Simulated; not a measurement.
```
Mn Al
1.0
    -2.84171    0.00000   -2.84171
    -2.84171    2.84171    0.00000
     0.00000    2.84171   -2.84171
Mn Al
3 1
Direct
  0.74921 0.74258 0.75826
  0.24576 0.25281 0.24888
  0.00507 0.00318 0.99282
  0.49996 0.50142 0.50003
```

Space group P1; a structure from a database of computed crystals, not necessarily the ambient phase; changed on purpose from its base cell (all atoms moved at random, sigma 0.02 A a component); not relaxed (largest force 0.4 eV/Å); spin-polarised.

These are results of DFT PBEsol, scalar-relativistic, plane waves, PAW, not measurements.

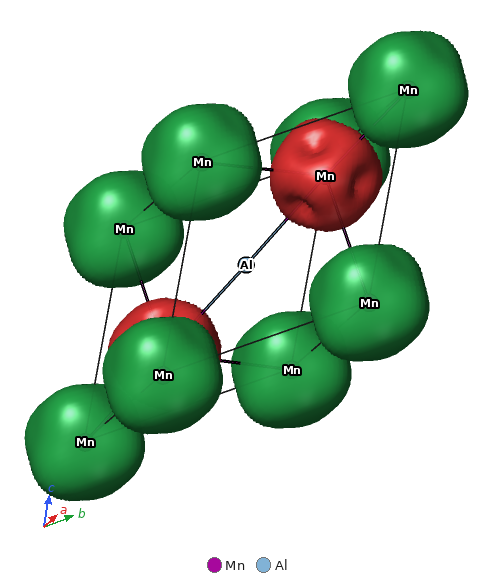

Mn3Al. Isosurfaces of the spin density at +0.05 (green) and −0.05 e/Å³ (red), seen at an oblique angle. Sticks mark near contacts.

Question: Where is the spin, and how is it ordered?

Answer: The spin density sits on Mn: +2.2 μB and −1.1 μB (×2) in one cell of 4 atoms: ferrimagnetic (opposed moments on unlike sites) in this solution. The cell of the calculation (4 atoms) carries 0.0 μB of net spin moment.

Timing: the PBEsol single point behind this (4 atoms in its input) took 2.7 min (wall time) on 2 threads of Arm Neoverse V2, with a peak memory of 1.4 GiB. The host was shared with other jobs. The program was a development build.
